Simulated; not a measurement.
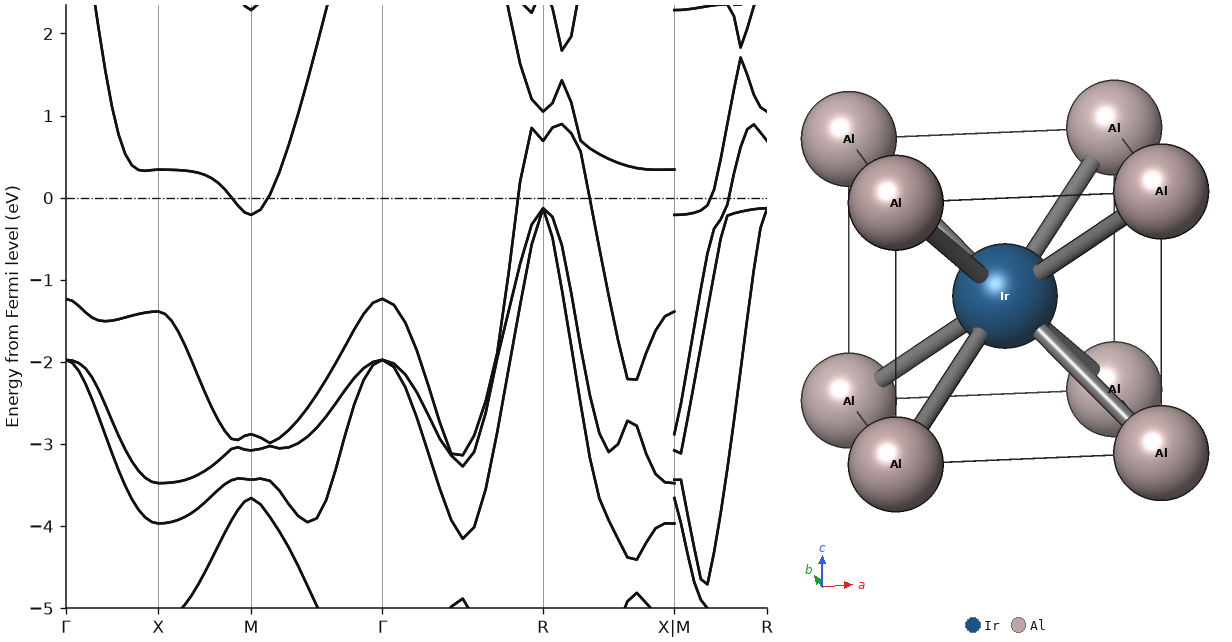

Band structure, beside the structure. Energies are counted from the Fermi level.

The material is CsCl-type IrAl, space group Pm-3m (No. 221), 2 atoms in the cell; cubic a = 2.995 Å.

Method: PBEsol, built-in PAW, spin-orbit coupling, no magnetisation, 9×9×9 k mesh, 420 eV cutoff, Fermi-Dirac smearing of 0.05 eV.

**Is there a gap at the Fermi level?**

A metal: 4 spinor bands cross the Fermi level along this path (the two partners of a degenerate pair count as two).

**By band count a gap could open at this filling. What closes it?**

The last band that the electron count would fill rises to 0.90 eV above the Fermi level between R and X, leaving holes there, and the next band dips to 0.21 eV below it at M, holding electrons: an overlap of 1.11 eV.

**On which lines of the path do bands cross the Fermi level?**

Bands cross the Fermi level on X–M, M–Γ, Γ–R, R–X and M–R, and not on Γ–X.

**Which levels at R lie nearest to the Fermi level?**

At R the nearest levels lie 0.13 eV below and 0.69 eV above the Fermi level.

The PAW data sets were made with another functional. The cell comes from a database of computed structures, and whether it is the stable form of this composition wasn't checked.

The PBEsol band structure with spin-orbit coupling behind this (2 atoms in its input) took 5.4 s of wall time on 2 threads of Arm Neoverse V2, with a peak memory of 0.35 GiB. Launch command: `dft run input.yaml --threads 2 --pin off --max-ram 5632MiB --backend cpu --events-out ev --progress --plain --runs-dir out`. The host was shared with other jobs. The program was a development build.
